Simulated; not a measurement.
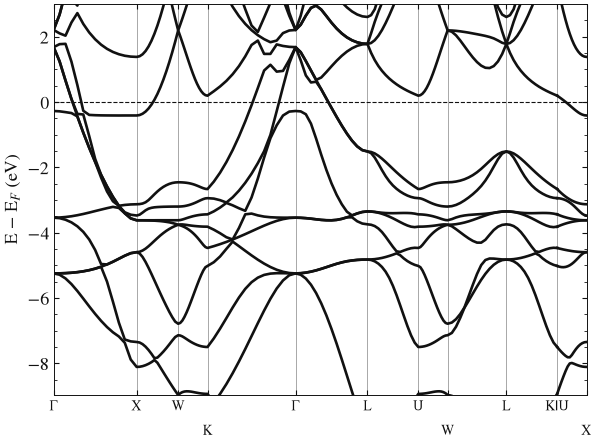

Band structure. Energies are counted from the Fermi level.

Q: Which system does the plot belong to?
A. CaZn₂Sb₂, space group P-3m1, 5 atoms in the cell (a = 4.441 Å, c = 7.464 Å (hexagonal axes)); PBE
B. AlIn₃N₄ (ordered alloy on zincblende lattice), space group Amm2, 8 atoms in the primitive cell, relaxed with r2SCAN (a = 3.41 Å, b = 5.94 Å, c = 5.94 Å, α = 70.49°, β = 90.00°, γ = 90.00°); PBE
C. fluorite-type NiSi₂, space group Fm-3m, 3 atoms in the primitive cell (cubic a = 5.406 Å); revPBE

A: C. A metal: 3 bands cross the Fermi level along this path. Bands cross the Fermi level on Γ–X, X–W, K–Γ, Γ–L and U–X, and not on W–K, L–U, U–W, W–L and L–K. At Γ the nearest levels lie 0.27 eV below and 1.68 eV above the Fermi level. A face-centred cubic lattice: the path Γ–X–W–K–Γ–L–U–W–L–K|U–X runs through the special points of its Brillouin zone.

Level of theory: revPBE, built-in PAW, collinear spin, ferromagnetic start that ends with little or no moment, no spin-orbit coupling, 9×9×9 k mesh, 420 eV cutoff, Fermi-Dirac smearing of 0.05 eV.

The PAW data sets were made with another functional. The cell is at 6 GPa in this functional.

Wall time of the runs: revPBE band structure (3 atoms), 2.4 s on 2 threads; PBE band structure (2 runs, 5 to 8 atoms), 12 to 15 s each on 2 to 4 threads. They ran on various AMD EPYC and Arm Neoverse processors. The times give a sense of scale, and aren't a controlled comparison. The hosts were shared with other jobs. The program was a development build.
